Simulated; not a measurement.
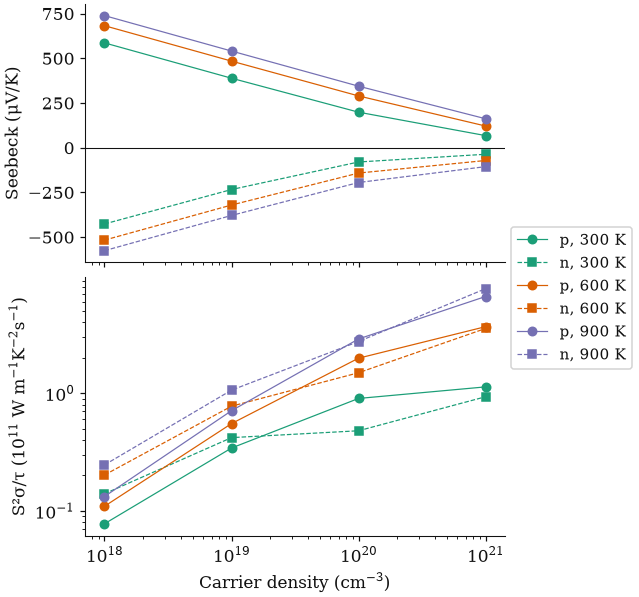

Seebeck coefficient and power factor over the relaxation time against doping (rigid bands, constant relaxation time, mean of three directions).

System: SiC, space group P6_3mc (No. 186), 4 atoms in the cell.

Level of theory: DFT PBE, scalar-relativistic, plane waves, PAW, no spin polarisation, 12×12×6 k mesh, 420 eV cutoff.

### What are the Seebeck coefficients at 300 K and 10¹⁹ cm⁻³, and what do they say about the bands?

At 300 K and 10¹⁹ cm⁻³ the Seebeck coefficient is 389 μV/K for holes and −234 μV/K for electrons; the larger size for holes shows the larger density-of-states mass of the valence band.

### Which case has the largest power factor over τ?

The largest power factor over τ is for n type at 10²¹ cm⁻³ and 900 K, about 7.7 × 10¹¹ W m⁻¹ K⁻² s⁻¹.

### How does the Seebeck coefficient move with doping and temperature?

At 300 K it goes from 586 to 68 μV/K for holes and from −426 to −37 μV/K for electrons between 10¹⁸ cm⁻³ and 10²¹ cm⁻³, so its size falls as carriers are added. At 10¹⁹ cm⁻³ the hole value goes from 389 to 541 μV/K on heating to 900 K.

The bands are interpolated from a finite k mesh, so the values are approximate.

Time and hardware: the run behind this (4 atoms in its input, 2 SCF iterations) took 3.3 min of wall time on one thread of Intel Xeon Platinum 8375C (Ice Lake), with a peak memory of 0.82 GiB. The host was shared, so the time is rough. The program was a development build.
